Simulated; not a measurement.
HfS: several calculations on one system

Part 1: Relaxation

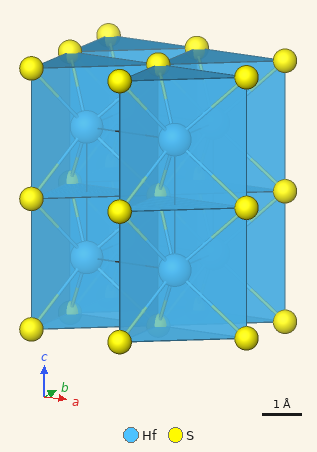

Starting structure of a crystal of HfS (built on the database_187 type). Style: polyhedral. Shown: the cell of the calculation, slightly off an axis.

Case: structure listed in a database for this formula (P-6m2, No. 187).

Method: DFT PBE, scalar-relativistic, plane waves, PAW.

Input file:
```yaml
crystal:
  lattice:
    - [3.3851959966, 0.0, 0.0]
    - [-1.6925979983, 2.9316657298, 0.0]
    - [0.0, 0.0, 3.42923596]
  atoms:
    - { symbol: Hf, position: [0.0, 0.0, 0.0] }
    - { symbol: S, position: [0.66666667, 0.33333333, 0.5] }
basis:
  ecutwfc: 420
kpoints:
  mp_grid: { grid: [18, 18, 16] }
hamiltonian:
  xc: pbe
scf:
  occupations: { method: gaussian, width: 0.1 }
output:
  forces: true
  stress: true
  eigenvalues: true
  write_density: true
  write_potential: true
  elf: true
  volumetric_format: npy
relax:
  adjacent_minimum: "off"
  f_tol: 0.01
  max_steps: 80
  cell: { stress_tol: 0.05 }
```

Run as
```bash
dft run input.yaml --threads 1 --pin off --max-ram 2560MiB --backend cpu --events-out ev --progress --plain --runs-dir out
```

**Where does the relaxation end?**

After 3 accepted moves (4 points after the start) the energy has fallen by 1.7 meV per atom. All forces vanish by symmetry, so only the cell relaxes. The pressure goes from 2.23 to 0.00 GPa. The SCF was repeated once at an unchanged geometry on a basis and grid sized afresh for the cell, which shifted the energy by 0.1 meV per atom at most. No atom moves by more than 0.005 Å relative to the cell. Cell: a = b 3.385 → 3.398 Å (+0.4 %), c 3.429 → 3.452 Å (+0.7 %). Volume +1.4 %. Some distances before and after: Hf1–Hf1 3.429 → 3.452 Å, Hf1–S2 2.600 → 2.613 Å, Hf1–Hf1 (another image) 3.385 → 3.398 Å. The space group stays P-6m2 (No. 187). Cost: 61 s on 1 thread of Intel(R) Xeon(R) 6975P-C (Granite Rapids), with other jobs on the host, peak memory 0.58 GiB.

History of the run:

```tsv
step	E − E(0), meV/atom	pressure, GPa	volume, Å³/atom	note
0	0.00	2.23	17.016	
1	-0.84	-1.38	17.425	
2	-1.65	-0.04	17.258	
3	-1.67	0.00	17.258	
4	-1.73	0.00	17.258	same geometry, new basis
```

Part 2: Relaxation

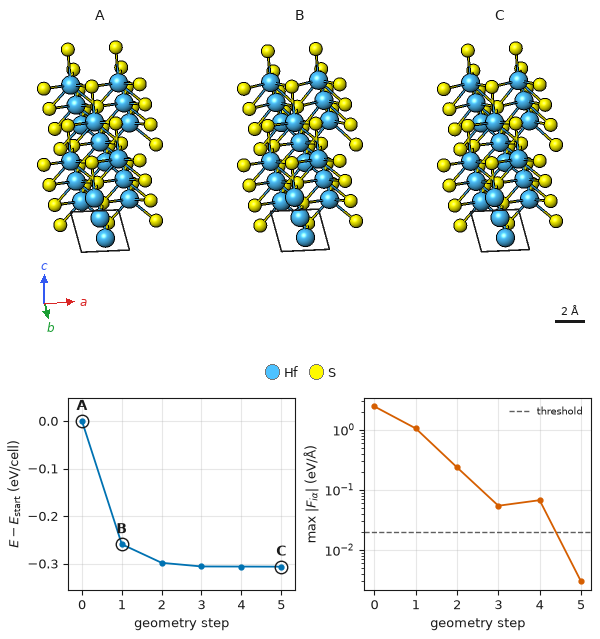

Frames of a relaxation of a slab of composition HfS (cut from the P-6m2 phase), marked on the history of the run. The picture is a ball-and-stick view of the 1 × 2 repeat of the cell, outlined in the plane, without the vacuum, seen from a free direction.

Case: (1 0 0) slab, atoms relaxed. The slab is the (1 0 0) face of HfS.

All numbers below come from an electronic-structure code, DFT PBE, scalar-relativistic, plane waves, PAW. Set-up: plane-wave cutoff 420 eV; k-point mesh 10 × 10 × 1; occupations gaussian; smearing width 0.1 eV; no spin polarisation; dipole correction; atoms relaxed in a fixed cell; force threshold 0.02 eV/Å; at most 60 steps.

> Describe the path.

After 5 geometry steps the energy has fallen by 0.306 eV per cell of the calculation. The largest force component goes from 2.4 to 0.003 eV/Å. A Hf atom moves most relative to the layer's centre: 0.16 Å along the normal (+c). Largest moves by element: Hf 0.16 Å, S 0.08 Å. The cell stays as it was. Near-neighbour distances that change, for instance: Hf–S 2.613 → 2.436 Å, Hf–Hf 3.399 → 3.565 Å, Hf–S 2.613 → 2.693 Å, Hf–S 2.613 → 2.555 Å. Bond angles that change, for instance: S–Hf–S 135.9° → 128.2°, Hf–S–Hf 135.9° → 128.2°, Hf–S–Hf 82.7° → 90.2°. Energy changes below include the shifts from bases selected anew. From step 0 to 1: a Hf atom moves most (0.19 Å), energy −0.259 eV per cell of the calculation. From step 1 to 5: an S atom moves most (0.05 Å), energy −47.1 meV per cell of the calculation.

Part 3: A change

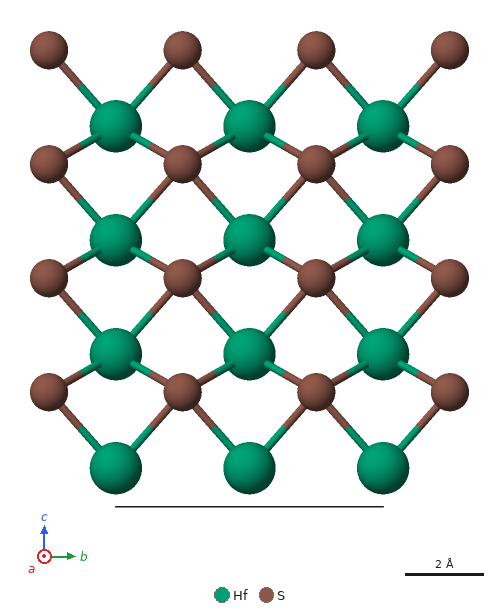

Reference structure: a (1 0 0) slab of HfS as cut from the relaxed bulk. A ball-and-stick model of the 2 × 2 repeat of the cell, outlined in the plane, without the vacuum, seen along the a axis.

Computed with an electronic-structure code, DFT PBE, scalar-relativistic, plane waves, PAW. Settings: plane-wave cutoff 420 eV; occupations gaussian; smearing width 0.1 eV; no spin polarisation. The k-mesh is chosen for each cell (10×10×12, 10×10×1).

Change: The atoms of the slab are relaxed at the bulk's in-plane cell.

### What is the effect?

The surface energy (mean of the two faces) falls from 2.97 to 2.76 J/m². The top spacing, between the S and Hf planes, goes from 1.96 to 1.72 Å (−12.4 %), the bottom one (Hf to S) from 1.96 to 1.88 Å (−4.0 %). The lattice vectors keep their values. The largest move relative to the layer's centre is that of a Hf atom, 0.16 Å along the normal (+c). Largest moves by element: Hf 0.16 Å, S 0.08 Å. Near-neighbour distances before and after: Hf–S 2.613 → 2.436 to 2.693 Å.

Drawn alike, the variant:

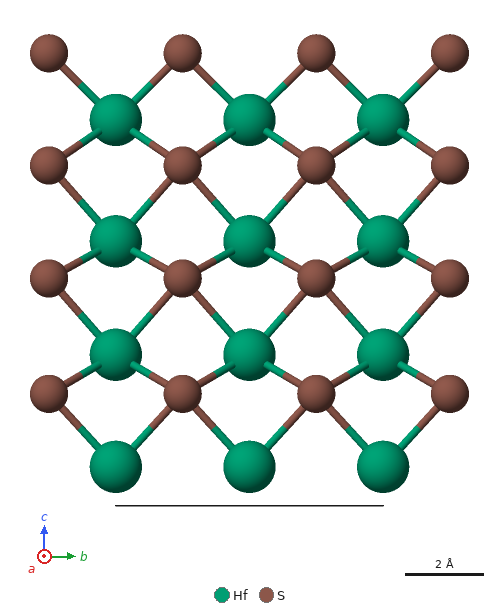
